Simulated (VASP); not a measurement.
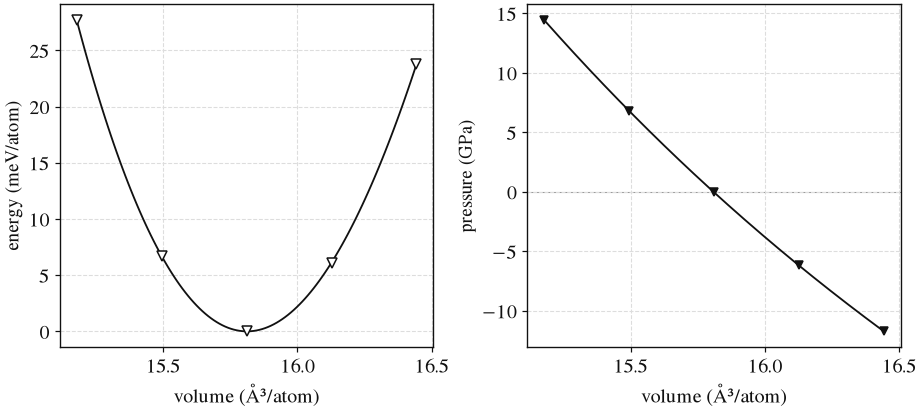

The picture above shows the energy and pressure against volume for W, space group Im-3m (No. 229).

Cell as given: a = 2.739 Å, b = 2.739 Å, c = 2.739 Å, α = 109.47°, β = 109.47°, γ = 109.47°; 1 atom.

Calculation (VASP 6.6.1): plane-wave DFT, no spin polarisation; energies at scaled volumes of the given cell, shape and fractions fixed, counted from the fit's minimum, third-order Birch-Murnaghan fit. Level: PBE with D3(BJ).

k mesh 10×10×10; occupations Fermi–Dirac; smearing width 0.05 eV; potentials VASP PAW PBE potentials, recommended; wave cutoff 520 eV.

Give the values behind the plot as a table.

```csv
volume (Å³/atom),energy (meV/atom),pressure (GPa)
15.18,27.70,14.44
15.49,6.70,6.81
15.81,0.00,-0.04
16.13,6.12,-6.19
16.44,23.76,-11.73
```

Time and hardware: 5 timed runs behind this (PBE+D3(BJ) equation of state) took 7.5 to 47 s of wall time each (median 12 s), on one MPI rank of AMD EPYC 7R13 (Zen 3). Launch command: `mpirun -np 1 vasp_std > vasp.out`. The hosts were shared with other jobs.
